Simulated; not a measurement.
System: ZrS.

The calculation's input:

```
crystal:
  lattice:
    - [0.0, -2.5671447269, -2.5671447269]
    - [0.0, 2.5671447269, -2.5671447269]
    - [5.1342894538, 0.0, 0.0]
  atoms:
    - { symbol: Zr, position: [0.5, 0.5, 0.4803283393] }
    - { symbol: Zr, position: [0.0, 0.0, 0.0196716607] }
    - { symbol: S, position: [0.5, 0.5, -0.0154828516] }
    - { symbol: S, position: [0.0, 0.0, 0.5154828516] }
basis:
  ecutwfc: 420
kpoints:
  mp_grid: { grid: [12, 12, 10] }
hamiltonian:
  xc: lda
  pseudopotentials: { kind: paw, paw: { folder: soft_1 } }
scf:
  occupations: { method: gaussian, width: 0.15 }
output:
  forces: true
  stress: true
  eigenvalues: true
  write_density: true
  write_potential: true
  elf: true
  volumetric_format: npy
```

Launched as:

```sh
dft run input.yaml --threads 2 --pin off --max-ram 4096MiB --backend cpu --events-out ev --progress --plain --runs-dir out
```

Below, planes, directions and counts refer to the conventional cell (a = 3.63 Å, b = 3.63 Å, c = 5.13 Å, α = 90.00°, β = 90.00°, γ = 90.00°).

Space group P4/nmm; a point of a scan over the structure, not its minimum; not relaxed (largest force 0.4 eV/Å); PAW files of the earlier set (soft_1).

These are results of DFT LDA, scalar-relativistic, plane waves, PAW, not measurements.

What can the converged valence pseudo-density and electron localisation function tell about the bonding?

Answer. Zr–S (2.55 Å): ρ at the midpoint is about 0.38 e/Å³; the ELF peaks at about 0.80 in the valence shell of S, 0.8 Å from its nucleus, and is about 0.25 at the midpoint: no localised pair shows between them.
Zr–S (2.59 Å): the density is about 0.36 e/Å³ at the midpoint; the ELF peaks at about 0.85 in the valence shell of S, 0.8 Å from its nucleus, and is about 0.25 at the midpoint: no shared electron pair shows on this line.

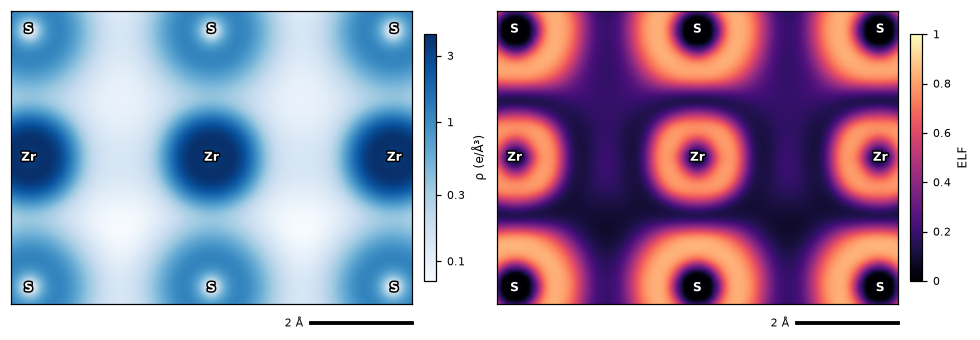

Computed valence pseudo-density and electron localisation function on the (010) plane of the conventional cell, in this order. 

Timing: the LDA single point behind this (4 atoms in its input) took 22 s (wall time) on 2 threads of Arm Neoverse N1, with a peak memory of 0.47 GiB. The host was shared, so the time is rough. The program was a development build.
